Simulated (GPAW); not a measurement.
# GaSb (Immm) in GPAW: single point with r2SCAN

Aim: the single point of GaSb with r2SCAN.

All numbers are computed with GPAW 26.7.0; they aren't measurements. Logs are shortened: lines on timing, memory, paths and dates and some standing lists are left out, and cuts for length are marked. The log counts tension as positive stress, the text compression.

### 1 The structure

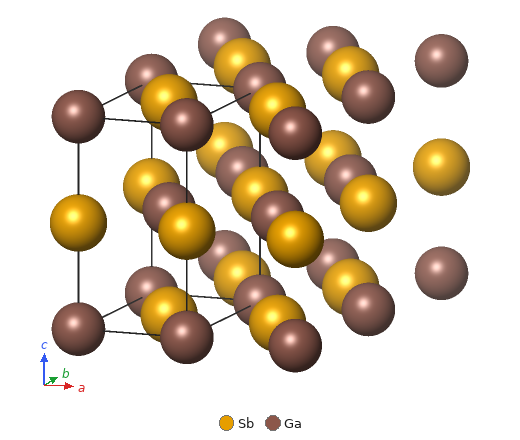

The structure, seen slightly off an axis (antimony amber, gallium brown).

Measurements of this composition are mostly on another form, of space group No. 216.

### 2 Single point, r2SCAN

Input file run.py:

```python
from ase.dft.bandgap import bandgap
from ase.io import read, write
from ase.units import GPa
from gpaw import GPAW, PW

atoms = read('POSCAR')

calc = GPAW(mode=PW(400),
            xc='MGGA_X_R2SCAN+MGGA_C_R2SCAN',
            kpts={'size': (8, 8, 8), 'gamma': True},
            occupations={'name': 'fermi-dirac', 'width': 0.05},
            nbands=18,
            maxiter=120,
            txt='gpaw.txt')
atoms.calc = calc
energy = atoms.get_potential_energy()
forces = atoms.get_forces()
stress = atoms.get_stress()
calc.write('gs.gpw')
write('result.traj', atoms)
print(f'Energy: {energy:.6f} eV')
print('Forces (eV/A):')
print(forces.round(4))
print('Stress (GPa):', (stress / GPa).round(3))
print('Fermi level:', round(calc.get_fermi_level(), 4), 'eV')
print(f'Gap: {bandgap(calc)[0]:.4f} eV, direct: {bandgap(calc, direct=True)[0]:.4f} eV')
```

Input file POSCAR:

```
GaSb
1.0
   -1.5559010000      2.6750030000      2.8933130000
    1.5559010000     -2.6750030000      2.8933130000
    1.5559010000      2.6750030000     -2.8933130000
Sb Ga
1 1
Direct
    0.5000000000      0.5000000000      0.0000000000
    0.0000000000      0.0000000000      0.0000000000
```

Potentials or basis: GPAW PAW data sets (gpaw-data 1.2.1), pw.

Run with:

```console
$ OMP_NUM_THREADS=1 python run.py
```

gpaw.txt:

```text
__  _  _
 | _ |_)|_||  |
 |__||  | ||/\| - 26.7.0

Input parameters:
  mode=PW(ecut=400.0),
  kpts=MonkhorstPack(size=(8, 8, 8), gamma=True),
  maxiter=120,
  nbands=18,
  occupations=Occupations(name='fermi-dirac', width=0.05),
  xc=XC(name='MGGA_X_R2SCAN+MGGA_C_R2SCAN')

Diagonalizing LCAO Hamiltonian
Converting LCAO to pw mode

       Sb

       Ga

Atoms  # Å, Bohr magnetons
|   | symbol |        x |        y |        z |    initial magnetic moments |
|---|--------|----------|----------|----------|-----------------------------|
| 0 |     Sb | 0.000000 | 0.000000 | 2.893313 | ( 0.0000,  0.0000,  0.0000) |
| 1 |     Ga | 0.000000 | 0.000000 | 0.000000 | ( 0.0000,  0.0000,  0.0000) |

Unit cell  # Å
| periodic |         x |         y |         z |  lengths |     angles |
|----------|-----------|-----------|-----------|----------|------------|
|      yes | -1.555901 |  2.675003 |  2.893313 | 4.236476 | 136.906161 |
|      yes |  1.555901 | -2.675003 |  2.893313 | 4.236476 | 101.689814 |
|      yes |  1.555901 |  2.675003 | -2.893313 | 4.236476 |  93.850369 |

Number of symmetries: 8
Symmetry operations  # r_c * U_cc + t_c -> r_c
|   | kind |            matrix            |
|---|------|------------------------------|
| 0 |  σ   |  1, 1, 1,  0, 0,-1,  0,-1, 0 |
| 1 |  E   |  1, 0, 0,  0, 1, 0,  0, 0, 1 |
| 2 |  C2  |  0, 1, 0,  1, 0, 0, -1,-1,-1 |
| 3 |  C2  |  0, 0, 1, -1,-1,-1,  1, 0, 0 |
| 4 |  σ   |  0, 0,-1,  1, 1, 1, -1, 0, 0 |
| 5 |  σ   |  0,-1, 0, -1, 0, 0,  1, 1, 1 |
| 6 |  i   | -1, 0, 0,  0,-1, 0,  0, 0,-1 |
| 7 |  C2  | -1,-1,-1,  0, 0, 1,  0, 1, 0 |

BZ-sampling:
  Number of BZ points: 512
  Number of IBZ points: 95

  Monkhorst-Pack size: [8, 8, 8]
  Monkhorst-Pack shift: [0.0625, 0.0625, 0.0625]

K-points  # in reciprocal-cell coordinates
|     |                                coordinates |     weight |
|-----|--------------------------------------------|------------|
|   0 | (  0.00000000,   0.00000000,   0.00000000) | 0.00195312 |
|   1 | (  0.12500000,  -0.12500000,  -0.12500000) | 0.00390625 |
|   2 | (  0.12500000,  -0.12500000,   0.00000000) | 0.00781250 |
|   3 | (  0.12500000,  -0.12500000,   0.12500000) | 0.00390625 |
|   4 | (  0.12500000,   0.00000000,  -0.12500000) | 0.00781250 |
|   5 | (  0.12500000,   0.00000000,   0.00000000) | 0.00781250 |
|   6 | (  0.12500000,   0.12500000,  -0.12500000) | 0.00390625 |
|   7 | (  0.25000000,  -0.25000000,  -0.25000000) | 0.00390625 |
|   8 | (  0.25000000,  -0.25000000,  -0.12500000) | 0.00781250 |
|   9 | (  0.25000000,  -0.25000000,   0.00000000) | 0.00781250 |
| ... |                                            |            |
|  94 | (  0.50000000,   0.50000000,   0.50000000) | 0.00195312 |

Plane wave coefficients: 894
Cutoff: 400.0 eV

Spin-components: 1 (collinear spins)
Bands:           18
Projectors:      11
Spin-degeneracy: 2
Datatype:        complex128

Parallelization:
  kpt:    1
  domain: 1
  band:   1

Density:
  Valence electrons: 18.0
  Components: 1
  Grid points: [20 20 20]
  Charge: 0.0  # |e|

Potential:
  Grid points: [20 20 20]

species:
  Sb:
    name:    Antimony
    Z:       51.0
    valence: 15
    core:    36
    charge:  0.0  # [|e|]
    compensation charges:
      type: gauss
      rc: 0.36  # [Å]
      lmax: 2
    cutoffs:
      filter: 2.23  # [Å]
      core: 2.23  # [Å]
    projectors
    | kind |    occ | energy [eV] | rcut [Å] |
    |------|--------|-------------|----------|
    |   5s |  2.000 |     -12.815 |    1.154 |
    |   5p |  3.000 |      -4.830 |    1.233 |
    |   4d | 10.000 |     -33.514 |    1.196 |
    |    s |        |      14.396 |    1.154 |
    |    p |        |      22.381 |    1.233 |
    |    d |        |      -6.303 |    1.196 |

    Using partial waves for Sb as LCAO basis

  Ga:
    name:    Gallium
    Z:       31.0
    valence: 3
    core:    28
    charge:  0.0  # [|e|]
    compensation charges:
      type: gauss
      rc: 0.37  # [Å]
      lmax: 2
    cutoffs:
      filter: 2.06  # [Å]
      core: 4.17  # [Å]
    projectors
    | kind |    occ | energy [eV] | rcut [Å] |
    |------|--------|-------------|----------|
    |   4s |  2.000 |      -8.945 |    1.164 |
    |   4p |  1.000 |      -2.580 |    1.164 |
    |    s |        |      18.266 |    1.164 |
    |    p |        |      24.631 |    1.164 |
    |    d |        |       0.000 |    1.164 |

    Using partial waves for Ga as LCAO basis

Reference energy: -229166.229777  # eV

eigensolver:
  PPCG
  Converge bands: occupied
  niter=2

density mixing:
  MSR1-Mixer
  Pratt-step length: 0.05
  Maximum mixing coefficient: 0.75
  Old densities: 10
  SVD Regularization: 0.005
  Good broyden scale: 1.0
  Trust region scale: 1.0
  Backstep threshold: 4.0
  History deletion threshold: 6.0
  Fourier metric: weight=20.0, sigma=0.015

occupation numbers:
  Fermi-Dirac:
    width: 0.0500  # eV

poisson solver:
  ecut: 3200.0  # eV

xc functional:
  name: MGGA_X_R2SCAN+MGGA_C_R2SCAN with 2 nearest neighbor stencil

convergence criteria:
- Maximum [total energy] change in last 3 cyles: 0.0005 eV / valence electron
- Maximum integral of absolute [dens]ity change: 0.0001 electrons / valence electron
- Maximum integral of absolute [eigenst]ate change: 4e-08 eV^2 / valence electron
maximum number of iterations: 120

SCF iterations
|iter     | |      energy | eigst |  dens |
|---------|-|-------------|-------|-------|
|iter:   1| |  -30.882922 | +0.08 |       |
|iter:   2| |  -29.171367 | -1.28 | -1.59 |
|iter:   3| |-84391.779557 | +4.35 | -1.54 |
|iter:   4| |  -23.705146 | +2.28 | +1.58 |
|iter:   5| |  -29.169288 | +0.66 | -1.11 |
|iter:   6| |  -29.222611 | -0.79 | -1.81 |
|iter:   7| |  -29.222289 | -2.82 | -2.05 |
|iter:   8| |  -29.225668c| -2.98 | -2.22 |
|iter:   9| |  -29.225269c| -4.11 | -2.44 |
|iter:  10| |  -29.225215c| -4.53 | -2.63 |
|iter:  11| |  -29.225124c| -5.25 | -2.76 |
|iter:  12| |  -29.225104c| -5.45 | -3.01 |
|iter:  13| |  -29.225096c| -5.80 | -3.27 |
|iter:  14| |  -29.225094c| -6.14 | -3.67 |
|iter:  15| |  -29.225094c| -7.95c| -4.63c|

Converged in 15 steps
Energy contributions relative to reference atoms: (reference = -229166.229777)

Energy contributions:
  Kinetic:           8.849809
  Coulomb:          -7.637394
  Zero:              0.079852
  External:          0.000000
  Xc:              -30.514013
  Entropy:          -0.006696
  Spinorbit:         0.000000
  ----------------------------
  Free energy:     -29.228442
  Extrapolated:    -29.225094

dipole moment: (-9.590699, -16.488934, 2.951046)  # |e|*Ang

Fermi level: 6.429
Eigenvalues  # (at kpt = [0.000, 0.000, 0.000])
| band index |      eig [eV] | occ [0-2] |
|------------|---------------|-----------|
|          0 |       -23.329 |     2.000 |
|          1 |       -23.200 |     2.000 |
|          2 |       -23.187 |     2.000 |
|          3 |       -23.185 |     2.000 |
|          4 |       -23.179 |     2.000 |
|          5 |        -5.991 |     2.000 |
[... 10 lines left out ...]
|         16 |        19.053 |     0.000 |
|         17 |        19.156 |     0.000 |

No gap
No difference between direct/indirect transitions

Forces  # eV/Ang
|       x |       y |       z |
|---------|---------|---------|
| 0.00000 | 0.00000 | 0.00000 |  # Sb   0
| 0.00000 | 0.00000 | 0.00000 |  # Ga   1

Stress tensor  # eV/Ang^3
|         x |         y |        z |
|-----------|-----------|----------|
|  0.009225 | -0.000000 | 0.000000 |
| -0.000000 |  0.034446 | 0.000000 |
|  0.000000 |  0.000000 | 0.041694 |

# Writing to gs.gpw (mode='')
```

Wall time 1.9 min (1 thread of Arm Neoverse V1, shared host); peak memory 0.3 GiB.

The run converged, but some of its settings lie outside the range that counts as converged, so its numbers aren't taken as properties of the crystal.

Results:

```
Free energy            : -29.2284 eV
Pressure               : -4.6 GPa
Band gap on the k mesh : none (metal or under the smearing width)
```

Caveat: the cutoff is short for stress and forces, so pressures can be off by a GPa or more; the PAW data sets were made with another functional, which shifts forces and pressure a little.
